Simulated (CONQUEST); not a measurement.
Density-of-states run of AlRu

- system: AlRu (Pm-3m, 2 atoms in the cell)
- method: Kohn-Sham DFT of a periodic cell, PBE, PseudoDojo NC PBEsol, no spin polarisation (CONQUEST 1.3)

The structure derives from an entry of the Crystallography Open Database. It belongs to a series of runs on one base structure; here: volume scaled by 0.88.

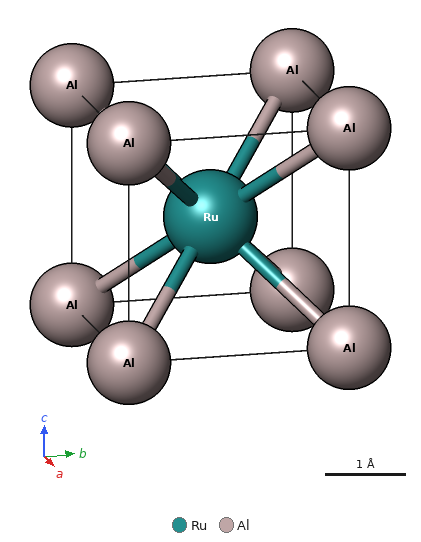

Fig. 1: The structure as given in the input (ball-and-stick view of the cell of the calculation, seen slightly off an axis).

## Input
```
IO.Title AlRu
IO.Coordinates coords.dat
IO.FractionalAtomicCoords T
IO.Iprint 2
IO.Iprint_init 1
General.NumberOfSpecies 2
General.PseudopotentialType hamann
General.FunctionalType 101
General.DifferentFunctional T
AtomMove.TypeOfRun static
AtomMove.FullStress T
Grid.GridCutoff 120
DM.SolutionMethod diagon
Diag.MPMesh T
Diag.GammaCentred T
Diag.MPMeshX 8
Diag.MPMeshY 8
Diag.MPMeshZ 8
Diag.kT 0.00099223
minE.SCTolerance 1e-6
SC.MaxIters 100
IO.AtomChargeOutput T
IO.writeDOS T
IO.write_proj_DOS T
IO.DumpChargeDensity T
IO.DumpTotPot T
%block ChemicalSpeciesLabel
1 101.070 Ru
2 26.980 Al
%endblock
```

Run as:
```bash
Conquest, then PostProcessCQ with the Process lines added to Conquest_input
```

## What the program printed
```
Simulation cell dimensions:     5.4175 a0 x     5.4175 a0 x     5.4175 a0

      Atomic coordinates (a0)
         Atom         X         Y         Z  Species
            1    2.7087    2.7087    2.7087        1
            2    0.0000    0.0000    0.0000        2

         Monkhorst-Pack mesh:   8 x   8 x   8 gamma-centred
        This calculation includes non-local pseudopotentials,
         with a maximum core radius of      8.23709393

    Job title: AlRu
    Job to be run: static calculation

    Ground state search:
      Support functions represented with PAO basis
      1:1 PAO to SF mapping
      Non-spin-polarised electrons
      Solving for the K matrix using diagonalisation
      Using Fermi-Dirac smearing

    Integration grid size:     32 x   32 x   32

    Integration grid spacing:  0.169 a0 x 0.169 a0 x 0.169 a0

    Number of species:  2
    --------------------------------------------------------
    |   #  mass (au)  Charge (e)  SF Rad (a0)  NSF  Label  |
    --------------------------------------------------------
    |   1    101.070      16.000        8.126   19  Ru     |
    |   2     26.980       3.000        8.465   13  Al     |
    --------------------------------------------------------
          SCF tolerance:                 0.00000100
          SCF iterations:               100

    The functional used will be GGA PBE96

           radial cut-off to be used is taken to be max PAO cut-off radius for this species:    7.927485

           greatest ang. mom. for making density from PAOs:  2

           radial cut-off to be used is taken to be max PAO cut-off radius for this species:    8.237094

           greatest ang. mom. for making density from PAOs:  2
    Minimum blocs/proc is      512. Maximum blocs/proc is      512
    set_atom_dens: In set_atomic_density, electrons :      19.000000000000
 matrix_size & matrix_size_padH =           32          32

    Screened ion int: energy:     -79.829200986068 Ha

    new_SC_potl: Starting.  Tolerance:  0.10000E-05

    PulayMixSC: Starting Pulay mixing, A_up =  0.500 A_dn =  0.500
    PulayMixSC: Spin non-polarised calculation.
          Harris-Foulkes Energy            :      -103.509323825064627 Ha
          GroundState Energy (E-(1/2)TS)   :      -103.509401171133092 Ha
          Free Energy (E-TS)               :      -103.509478517201572 Ha
          DFT Total Energy                 :      -103.445346782759273 Ha
          Total number of electrons        :        19.000000000000398
    PulayMixSC: Pulay iteration     1 residual:              0.66497E-02
          Harris-Foulkes Energy            :      -103.500392144828140 Ha
          GroundState Energy (E-(1/2)TS)   :      -103.500452772136853 Ha
          Free Energy (E-TS)               :      -103.500513399445566 Ha
          DFT Total Energy                 :      -103.466275147962392 Ha
          Total number of electrons        :        19.000007311586820
    PulayMixSC: Pulay iteration     2 residual:              0.41178E-02
          Harris-Foulkes Energy            :      -103.489899613500384 Ha
          GroundState Energy (E-(1/2)TS)   :      -103.490003273503035 Ha
          Free Energy (E-TS)               :      -103.490106933505686 Ha
          DFT Total Energy                 :      -103.489420376607086 Ha
          Total number of electrons        :        19.000012998605424
    PulayMixSC: Pulay iteration     3 residual:              0.11999E-02
          Harris-Foulkes Energy            :      -103.489636563938632 Ha
          GroundState Energy (E-(1/2)TS)   :      -103.489738539919273 Ha
          Free Energy (E-TS)               :      -103.489840515899914 Ha
          DFT Total Energy                 :      -103.489626345118069 Ha
          Total number of electrons        :        19.000019090876236
    PulayMixSC: Pulay iteration     4 residual:              0.72135E-04
          Harris-Foulkes Energy            :      -103.489634331897335 Ha
          GroundState Energy (E-(1/2)TS)   :      -103.489735595690007 Ha
          Free Energy (E-TS)               :      -103.489836859482679 Ha
          DFT Total Energy                 :      -103.489633724411476 Ha
          Total number of electrons        :        19.000019975155737
    PulayMixSC: Pulay iteration     5 residual:              0.23486E-04
          Harris-Foulkes Energy            :      -103.489633435110520 Ha
          GroundState Energy (E-(1/2)TS)   :      -103.489734971328090 Ha
          Free Energy (E-TS)               :      -103.489836507545675 Ha
          DFT Total Energy                 :      -103.489633317835271 Ha
          Total number of electrons        :        19.000020202863368
    PulayMixSC: Pulay iteration     6 residual:              0.75667E-05
          Harris-Foulkes Energy            :      -103.489634108531419 Ha
          GroundState Energy (E-(1/2)TS)   :      -103.489735541140178 Ha
          Free Energy (E-TS)               :      -103.489836973748936 Ha
          DFT Total Energy                 :      -103.489634093232709 Ha
          Total number of electrons        :        19.000019894781548
    PulayMixSC: Pulay iteration     7 residual:              0.26801E-05
          Harris-Foulkes Energy            :      -103.489634116213537 Ha
          GroundState Energy (E-(1/2)TS)   :      -103.489735576441205 Ha
          Free Energy (E-TS)               :      -103.489837036668860 Ha
          DFT Total Energy                 :      -103.489634116215228 Ha
          Total number of electrons        :        19.000020900284841
    PulayMixSC: Pulay iteration     8 residual:              0.19658E-07
    PulayMixSC: Reached SCF tolerance of  0.19658E-07 after      8 iterations
      | Number of electrons      =        19.000021
      |* band energy as 2Tr[K.H] =       -21.387937460757062 Ha
      |  screened ion-ion energy =       -79.829200986068457 Ha
      |  Ha correction           =         0.738274921117027 Ha
      |  XC correction           =        -3.010770490856920 Ha
      | GS Energy as E-(1/2)TS   =      -103.489735576441205 Ha
      | Free Energy as E-TS      =      -103.489837036668860 Ha
      |* Harris-Foulkes energy   =      -103.489634116213537 Ha
      |* DFT total energy        =      -103.489634116215228 Ha
      |  estimated accuracy      =         0.000000000001691 Ha
    get_E_and_F: Change in energy during last step of electronic optimisation: -0.76821E-08

    BIBLIOGRAPHY: Please consider citing the following references in the conquest.bib file

    CONQUEST:         Bowler2002pt, Miyazaki2004, Nakata2020
    Basis:            Bowler2019
    DM:               Bowler:2006xr
    Pseudopotentials: Hamann2013, Bowler2019
    XC functional:    Perdew1996

    Warnings written to file Conquest_warnings; please check
```

## File coords.dat
```
    5.4174712552     0.0000000000     0.0000000000
    0.0000000000     5.4174712552     0.0000000000
    0.0000000000     0.0000000000     5.4174712552
2
  0.5000000000   0.5000000000   0.5000000000 1 T T T
  0.0000000000   0.0000000000   0.0000000000 2 T T T
```

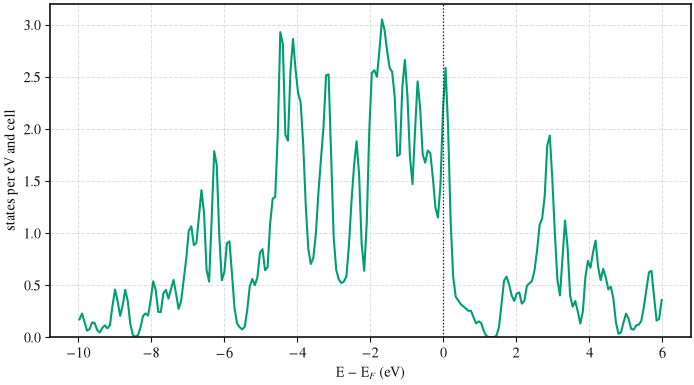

Fig. 2: Density of states from the levels on the mesh of the run, whose fine structure reflects that mesh, with energies from the Fermi level of the run. At the top of the window the curve may fall because the computed bands end.

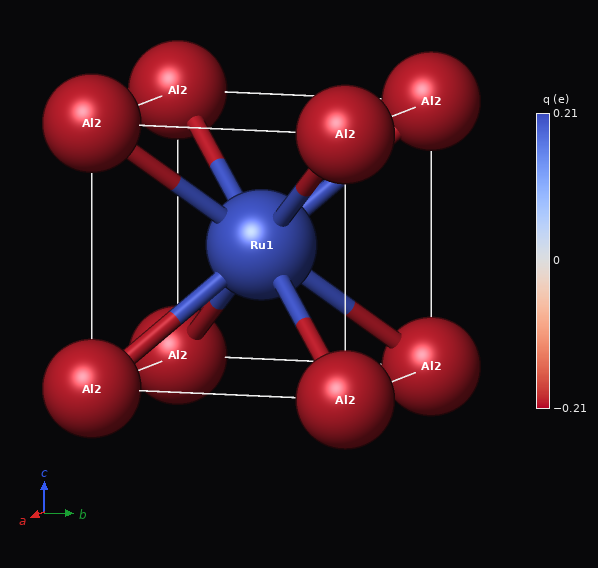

Fig. 3: Mulliken charges, as the colour of each atom (ball-and-stick view of the cell of the calculation, seen slightly off an axis; atoms are numbered from 1 in the order of the input). By element: Ru +0.20 and Al −0.20 e.

## Key numbers

```json
{"quantity": "outcome", "value": "converged"}
{"quantity": "space group (tolerance 0.01 Å)", "value": "Pm-3m (221)"}
{"quantity": "electrons treated", "value": "19"}
{"quantity": "free energy", "value": "−2816.1019 eV"}
{"quantity": "Fermi energy of the self-consistent step", "value": "−7.848 eV"}
{"quantity": "gap on the k-point mesh", "value": "none (metallic)"}
{"quantity": "hardware", "value": "1 thread of AMD EPYC (Zen 5), 16 GiB of memory available, shared host"}
{"quantity": "wall time", "value": "64 s"}
{"quantity": "peak memory", "value": "0.5 GiB"}
```

## Notes

Further notes kept with the run: read_and_write: Functional in input file differs to pseudopotential but proceeding: 101 -116133. Points of doubt noted for this run: potential of other functional.
